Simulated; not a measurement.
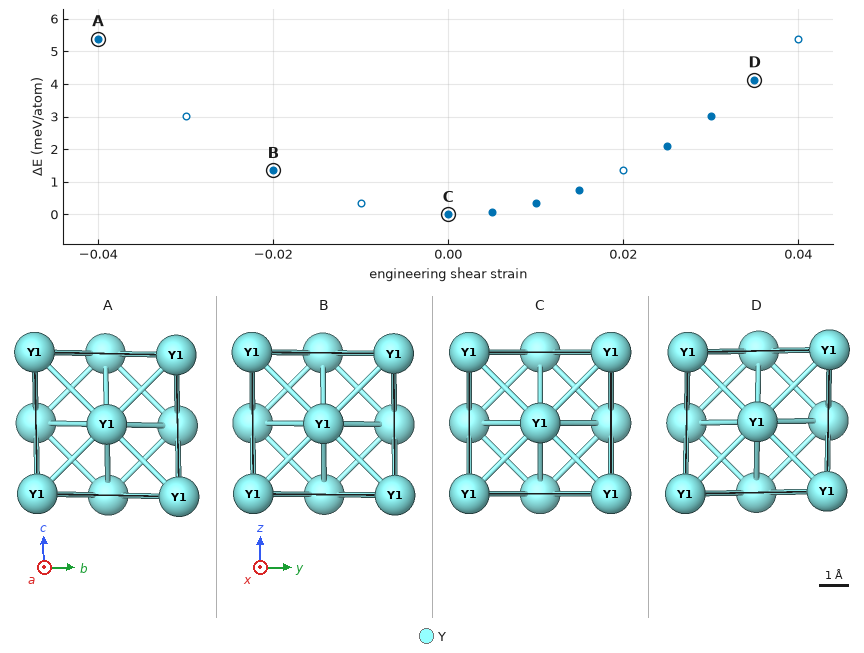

Energy scan for crystalline Y (Fm-3m), in which the cell is strained in shear in the yz plane, with the atoms kept at their fractional coordinates. x, y and z are the Cartesian axes of the input. The lettered frames are marked on the plot. Hollow markers are points alike by symmetry, not computed again. The picture is a ball-and-stick view of the conventional cell (4 times the calculation's cell), seen along the a axis. Lengths and directions refer to the drawn axes.

These are results of an electronic-structure code, DFT PBEsol, scalar-relativistic, plane waves, PAW, not measurements. Settings: plane-wave cutoff 420 eV; k-point mesh 16 × 16 × 16; occupations gaussian; smearing width 0.15 eV; no spin polarisation. Energies (free energies at the smearing named) are counted from the cell as listed in its source, which wasn't relaxed.

### What does the scan show?

Of the computed points the lowest is at the strain 0.00, 0.00 meV/atom. The end points stand at 5.39 meV/atom (−0.04) and 5.39 meV/atom (0.04). The curvature at zero strain, (1/V) d²E/dε², is about 35 GPa; it is C₄₄ with clamped ions. The distortion takes the space group from Fm-3m to Immm. At the strain −0.04 the cell of the drawing goes b 4.970 → 4.971 Å, c 4.970 → 4.971 Å, α 90.0° → 92.3°.

The computed points:

| engineering shear strain | ΔE (meV/atom) |
| --- | --- |
| −0.040 | 5.39 |
| −0.030 | 3.03 |
| −0.020 | 1.35 |
| −0.010 | 0.34 |
| 0.000 | 0.00 |
| 0.005 | 0.08 |
| 0.010 | 0.34 |
| 0.015 | 0.76 |
| 0.020 | 1.35 |
| 0.025 | 2.11 |
| 0.030 | 3.03 |
| 0.035 | 4.13 |
| 0.040 | 5.39 |

Points that are alike by symmetry were computed once.

Cost: 9 of the runs behind this (PBEsol single point) needed 2.4 to 2.9 s of wall time each (median 2.8 s), on one thread of Arm Neoverse V1 (where recorded). Some hosts were shared, so the times are rough. The program was a development build.
